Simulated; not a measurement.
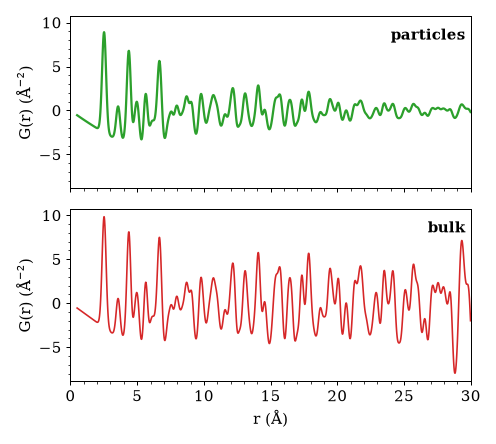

Computed X-ray G(r), with each pair weighted by the product of the atomic numbers (X-ray weights at Q = 0) and a uniform peak width σ = 0.15 Å, for spherical particles of Cu with the bulk structure: the bulk G(r) is multiplied by the envelope of a sphere of diameter D, 1 − 3r/2D + r³/2D³, with no surface relaxation. The number density is 0.0874 atoms per Å³. Structure used: the geometry relaxed with DFT r2SCAN, scalar-relativistic, plane waves, PAW.

How large are the particles?

Answer. About 40 Å: the amplitude is half of the bulk value at r ≈ 13.9 Å.

Roughly how many atoms does one particle hold?

Answer. About 2900 (number density 0.0874 Å⁻³ times πD³/6).

Cost: the r2SCAN cell relaxation behind this (4 atoms in its input) needed 4.9 min on one thread (processor not recorded). The program was a development build.
